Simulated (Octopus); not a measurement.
# SnS (Fm-3m) in Octopus: equation of state

Aim: energy against volume of SnS in PBEsol, for its equilibrium volume and stiffness.

Everything below comes from runs of Octopus 16.4. Logs are shortened: lines on timing, memory, paths and dates and some standing lists are left out, and cuts for length are marked.

## Step 1: Starting point

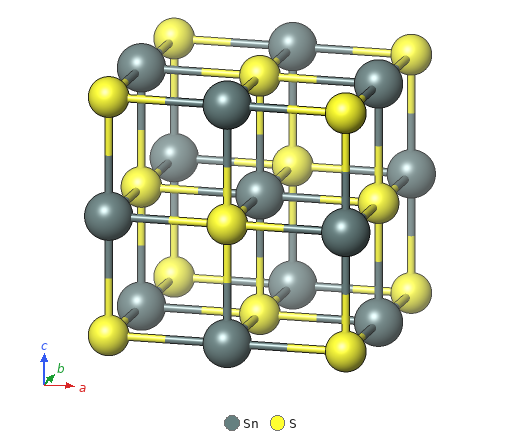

The structure, seen slightly off an axis (tin teal, sulfur yellow).

Measurements of this composition are mostly on another form, of space group No. 62.

## Step 2: Equation of state, PBEsol, 24.39 Å³/atom

inp

```
CalculationMode = gs
UnitsOutput = eV_Angstrom
PeriodicDimensions = 3
ExperimentalFeatures = yes
PseudopotentialSet = pseudodojo_pbesol
%LatticeParameters
 1*angstrom | 1*angstrom | 1*angstrom
%
%LatticeVectors
 0 | 2.9 | 2.9
 2.9 | 0 | 2.9
 2.9 | 2.9 | 0
%
%ReducedCoordinates
 "Sn" | 0.5 | 0.5 | 0.5
 "S" | 0 | 0 | 0
%
%Spacing
 0.14142136*angstrom | 0.14142136*angstrom | 0.14142136*angstrom
%
DerivativesOrder = 8
%KPointsGrid
 8 | 8 | 8
%
KPointsUseSymmetries = yes
XCFunctional = gga_x_pbe_sol + gga_c_pbe_sol
SmearingFunction = fermi_dirac
Smearing = 0.05*eV
ExtraStates = 6
Eigensolver = chebyshev_filter
ConvRelDens = 3e-7
MaximumIter = 120
%Output
 density | cube
 elf | cube
 potential | cube
%
```

Potentials or basis: pseudodojo_pbesol (PseudoDojo 0.4, PBEsol).

Started as:

```bash
$ OMP_NUM_THREADS=1 octopus > out.log
```

out.log:

```text
Running octopus

[... 13 lines left out ...]

Input: [AllElectronType = no]
Input: [PseudopotentialSet = pseudodojo_pbesol]
Reading Coordinates from ReducedCoordinates block

****************************** Species *******************************
  Species 'Sn'
    type             : pseudopotential
    file             : 'Sn.upf'
    file format      : UPF2
    valence charge   : 14.0
    atomic number    :  50
    form on file     : kleinman-bylander
    lmax             : 2
    llocal           : -1
    projectors per l : 2
    total projectors : 6
    application form : kleinman-bylander
    orbitals         :  9
    bound orbitals   :  9

  Species 'S'
    type             : pseudopotential
    file             : 'S.upf'
    file format      : UPF2
    valence charge   : 6.0
    atomic number    :  16
    form on file     : kleinman-bylander
    lmax             : 2
    llocal           : -1
    projectors per l : 2
    total projectors : 6
    application form : kleinman-bylander
    orbitals         :  4
    bound orbitals   :  4

**********************************************************************

***************************** Symmetries *****************************
Space group No.  225
International: Fm-3m
Schoenflies: Oh^5
Info: The system has    48 symmorphic symmetries that can be used.
  Index                Rotation matrix                      Fractional translations
    1 :     1   0   0     0   1   0     0   0   1      0.000000    0.000000    0.000000
    2 :    -1   0   0     0  -1   0     0   0  -1      0.000000    0.000000    0.000000
    3 :     1   0  -1     1   0   0     1  -1   0      0.000000    0.000000    0.000000
    4 :    -1   0   1    -1   0   0    -1   1   0      0.000000    0.000000    0.000000
    5 :     0   1  -1     1   0  -1     0   0  -1      0.000000    0.000000    0.000000
    6 :     0  -1   1    -1   0   1     0   0   1      0.000000    0.000000    0.000000
[... 40 lines left out ...]
   47 :     0   1  -1    -1   1   0     0   1   0      0.000000    0.000000    0.000000
   48 :     0  -1   1     1  -1   0     0  -1   0      0.000000    0.000000    0.000000
Info: The system also has     0 nonsymmorphic symmetries (not used for electrons).
**********************************************************************

Input: [CurvMethod = curv_affine]
Input: [DerivativesStencil = stencil_stargeneral]

****************************** Lattice *******************************
  Lattice Vectors [A]
    0.000000    2.900000    2.900000
    2.900000    0.000000    2.900000
    2.900000    2.900000    0.000000
  Cell volume =            48.7780 [A^3]
  Reciprocal-Lattice Vectors [A^-1]
   -1.083308    1.083308    1.083308
    1.083308   -1.083308    1.083308
    1.083308    1.083308   -1.083308
  Cell angles [degree]
    alpha =   60.000
    beta  =   60.000
    gamma =   60.000
**********************************************************************

Checking if the generated full k-point grid is symmetric

    29 k-points generated from parameters :
 ---------------------------------------------------
    n =    8    8    8

    s1  =  0.00  0.00  0.00

   index |      weight  |             coordinates              |
       1 |     0.001953 |    0.000000    0.000000    0.000000  |
       2 |     0.015625 |    0.125000    0.000000    0.000000  |
       3 |     0.011719 |    0.125000    0.125000    0.000000  |
       4 |     0.023438 |   -0.125000    0.125000    0.000000  |
       5 |     0.046875 |   -0.125000    0.125000    0.125000  |
       6 |     0.015625 |    0.250000    0.000000    0.000000  |
[... 21 lines left out ...]
      28 |     0.023438 |   -0.375000    0.500000    0.125000  |
      29 |     0.005859 |    0.500000    0.500000    0.000000  |

Input: [SmearingFunction = fermi_dirac]
Input: [SymmetrizeDensity = yes]

******************************* States *******************************
Total electronic charge  =       20.000
Number of states         =       16
States block-size        =        4
**********************************************************************
[... 5 lines left out ...]
Simulation Box:
  Type = parallelepiped
  Lengths [A] = (   4.101,   4.101,   4.101)
Main mesh:
  Spacing [A] = ( 0.141, 0.141, 0.141)    volume/point [A^3] =      0.00200
  # inner mesh =      24389
  # total mesh =      76653
  Grid Cutoff [eV] =  1880.150632    Grid Cutoff [Ry] =   138.188535
**********************************************************************

Input: [StatesPack = yes]
Input: [StatesOrthogonalization = cholesky_serial]

**************************** Theory Level ****************************
Input: [TheoryLevel = kohn_sham]

Exchange-correlation:
  Exchange
    Perdew, Burke & Ernzerhof SOL (GGA)
    [1] J. P. Perdew, A. Ruzsinszky, G. I. Csonka, O. A. Vydrov, G. E. Scuseria, L. A. Constantin, X. Zhou, and K. Burke.,  Phys. Rev. Lett. 100, 136406 (2008)
  Correlation
    Perdew, Burke & Ernzerhof SOL (GGA)
    [1] J. P. Perdew, A. Ruzsinszky, G. I. Csonka, O. A. Vydrov, G. E. Scuseria, L. A. Constantin, X. Zhou, and K. Burke.,  Phys. Rev. Lett. 100, 136406 (2008)

**********************************************************************
[... 5 lines left out ...]
**********************************************************************

Info: FFT grid dimensions       = 29 x 29 x 29
      Total grid size           = 24389 (      0.2 MiB )
      Inefficient FFT grid. A better grid would be: 30 30 30
Input: [FilterPotentials = filter_TS]
Info: Pseudopotential for Sn
  Radii for localized parts:
    local part     =  1.2 A
    non-local part =  1.5 A
    orbitals       =  6.1 A

Info: Pseudopotential for S
  Radii for localized parts:
    local part     =  1.2 A
    non-local part =  1.2 A
    orbitals       =  4.6 A

Input: [RelativisticCorrection = non_relativistic]
[... 11 lines left out ...]
      Block       2 contains       4 states:       5 -       8
      Block       3 contains       4 states:       9 -      12
      Block       4 contains       4 states:      13 -      16
Info: Ground-state allocation done.
Info: Could not find 'restart/gs' directory for restart.
[... 18 lines left out ...]
** Warning:
**   Cannot do LCAO for all states because there are not enough atomic orbitals.
**   Required: 16. Available: 13. 3 orbitals will be randomized.

Info: Unnormalized total charge =     19.993926
Info: Renormalized total charge =     20.000000

** Warning:
**   Symmetrization discrepancy ratio (scalar) =  1.08547E-04

Info: Setting up Hamiltonian.
Info: Performing initial LCAO calculation with     13 orbitals.
Info: Getting Hamiltonian matrix elements.

Eigenvalues [eV]
 #st  Spin   Eigenvalue      Occupation
#k =       1, k = (  0.000000,  0.000000,  0.000000)
   1   --   -16.198948       2.000000
   2   --   -16.198948       2.000000
   3   --   -16.178566       2.000000
   4   --   -16.178566       2.000000
   5   --   -16.178454       2.000000
   6   --    -9.958645       2.000000
   7   --    -0.181380       2.000000
   8   --     1.490570       2.000000
   9   --     1.490570       2.000000
  10   --     1.490704       2.000000
  11   --     9.798891       2.000000
  12   --     9.798891       2.000000
  13   --     9.799902       2.000000
#k =       2, k = (  0.125000,  0.000000,  0.000000)
   1   --   -15.885232       2.000000
   2   --   -15.884846       2.000000
   3   --   -15.515488       2.000000
   4   --   -15.515207       2.000000
   5   --   -15.378867       2.000000
   6   --    -9.820970       2.000000
   7   --    -0.843379       2.000000
   8   --     1.692890       2.000000
   9   --     1.693007       2.000000
  10   --     2.598065       2.000000
  11   --    10.013916       1.999973
  12   --    10.014811       1.999972
  13   --    10.062846       1.999927
[... 27 further k-points ...]
Fermi energy =    10.573683 eV
Generating random wavefunctions for states       14 and above
Orthogonalizing wavefunctions.
Info: Ground-state restart information will be written to 'restart/gs'.
Info: SCF using complex wavefunctions.
Info: Starting SCF iteration.

** Warning:
**   Symmetrization discrepancy ratio (scalar) =  1.07935E-02

*********************** SCF CYCLE ITER #    1 ************************
 etot  = -2.43444200E+03 abs_ev   =  9.72E+01 rel_ev   =  5.48E-01
 ediff =        8.95E+01 abs_dens =  1.19E+00 rel_dens =  5.96E-02
Matrix vector products: 725
Converged eigenvectors: 0

#  State  KPoint  Eigenvalue [eV]  Occupation    Error
      1      29      -16.258950    2.000000   ( 8.3E-04)
      1      26      -16.252292    2.000000   ( 5.6E-04)
      1      28      -16.251659    2.000000   ( 7.5E-04)
      1      24      -16.248498    2.000000   ( 4.2E-04)
      1      25      -16.244783    2.000000   ( 4.9E-04)
      1      27      -16.242714    2.000000   ( 6.4E-04)
      1      21      -16.242285    2.000000   ( 3.7E-04)
      1      23      -16.241538    2.000000   ( 5.0E-04)

  [output of 273 eigenvalues skipped: maximum error = 3.7E-02]
[... 21 lines left out ...]
     16      20       16.922078    0.000000   ( 1.3E-01)
     16      27       17.174334    0.000000   ( 1.4E-01)
     16      26       17.378524    0.000000   ( 9.3E-02)
     16      28       17.701226    0.000000   ( 1.4E-01)
     16      17       17.750368    0.000000   ( 1.6E-01)
     16      23       18.054460    0.000000   ( 1.4E-01)
     16      19       18.455533    0.000000   ( 1.6E-01)
     16      29       18.549965    0.000000   ( 5.6E-02)

Density of states:

%---------------------------------------------------------------------
%---------------------------------------------------------------------
%---------------------------------------------------------------------
%---------------------------------------------------------------------
%---------------------------------------------------------------------
%---------------------------------------------------------------------
%---------------------------------------------------------------------
%---------------------------------------------------------------------
%---------------------------------------------------------------------
%-------------%%----------%%----%%%%---%----%-%%-%%%---------%-%%%----
                                          ^

Fermi energy =     4.841088 eV

**********************************************************************

*********************** SCF CYCLE ITER #    2 ************************
 etot  = -2.43850847E+03 abs_ev   =  1.81E+00 rel_ev   =  1.01E-02
 ediff =        1.49E-01 abs_dens =  5.09E-01 rel_dens =  2.54E-02
Matrix vector products: 725
Converged eigenvectors: 0
[... 127 lines left out ...]
*********************** SCF CYCLE ITER #   13 ************************
 etot  = -2.44031892E+03 abs_ev   =  1.37E-05 rel_ev   =  7.59E-08
 ediff =        1.45E-06 abs_dens =  1.28E-06 rel_dens =  6.41E-08
Matrix vector products: 725
Converged eigenvectors: 230

#  State  KPoint  Eigenvalue [eV]  Occupation    Error
      1      29      -16.928872    2.000000   ( 1.6E-08)
      1      26      -16.923857    2.000000   ( 1.9E-08)
      1      28      -16.923140    2.000000   ( 1.9E-08)
      1      24      -16.921156    2.000000   ( 1.8E-08)
      1      25      -16.918737    2.000000   ( 1.9E-08)
      1      21      -16.916390    2.000000   ( 1.8E-08)
      1      27      -16.915970    2.000000   ( 1.7E-08)
      1      23      -16.915737    2.000000   ( 1.9E-08)

  [output of 273 eigenvalues skipped: maximum error = 1.3E-06]
[... 21 lines left out ...]
     16      17       15.536210    0.000000   ( 2.8E-02)
     16      19       15.654938    0.000000   ( 1.2E-02)
     16      28       15.685711    0.000000   ( 2.6E-02)
     16      27       16.095769    0.000000   ( 3.2E-02)
     16      26       16.175971    0.000000   ( 9.3E-03)
     16      23       16.278958    0.000000   ( 3.2E-02)
     16      24       16.508416    0.000000   ( 3.0E-03)
     16      29       16.999206    0.000000   ( 9.7E-03)

Density of states:

%---------------------------------------------------------------------
%---------------------------------------------------------------------
%---------------------------------------------------------------------
%---------------------------------------------------------------------
%---------------------------------------------------------------------
%---------------------------------------------------------------------
%---------------------------------------------------------------------
%---------------------------------------------------------------------
%---------------------------------------------------------------------
%-----------------%---------%%-----%%%%%--%----%%-%%%%%--%-%--%%%%%---
                                            ^

Fermi energy =     4.860536 eV

**********************************************************************

Info: SCF converged in   13 iterations

** Warning:
**   Some of the states are not fully converged!

Info: Number of matrix-vector products:       9425
Info: Writing output to static/

Info: Finished writing information to 'restart/gs'.

Octopus emitted 18 warnings.
```

Run time: 2.9 min. Hardware: 1 thread of Intel Xeon Platinum 8488C (Sapphire Rapids), shared host; peak memory 0.7 GiB.

What came out:

```
Free energy            : -2440.3190 eV
Band gap on the k mesh : 0.66 eV, indirect (least direct gap 0.71 eV)
```

Caveat: spin-orbit coupling is left out, which moves the levels of the heavy elements.

## Step 3: Equation of state, PBEsol, 23.90 Å³/atom (volume scaled by 0.98)

inp: that of step 2 with these lines changed.

```diff
@@ -9,5 +9,5 @@
 %LatticeVectors
- 0 | 2.9 | 2.9
- 2.9 | 0 | 2.9
- 2.9 | 2.9 | 0
+ 0 | 2.8805363263 | 2.8805363263
+ 2.8805363263 | 0 | 2.8805363263
+ 2.8805363263 | 2.8805363263 | 0
 %
@@ -18,3 +18,3 @@
 %Spacing
- 0.14142136*angstrom | 0.14142136*angstrom | 0.14142136*angstrom
+ 0.14047219*angstrom | 0.14047219*angstrom | 0.14047219*angstrom
 %
@@ -32,6 +32 @@
 MaximumIter = 120
-%Output
- density | cube
- elf | cube
- potential | cube
-%
```

Potentials or basis: pseudodojo_pbesol (PseudoDojo 0.4, PBEsol).

Started as:

```bash
$ OMP_NUM_THREADS=1 octopus > out.log
```

It took 2.8 min on 1 thread of Intel Xeon Platinum 8488C (Sapphire Rapids), shared host; peak memory 0.7 GiB.

Results (log left out):

| Item | Value |
| --- | --- |
| Free energy | -2440.3215 eV |
| Band gap on the k mesh | 0.68 eV, indirect (least direct gap 0.81 eV) |

Caveat: spin-orbit coupling is left out, which moves the levels of the heavy elements.

[end of part 1 of 2]
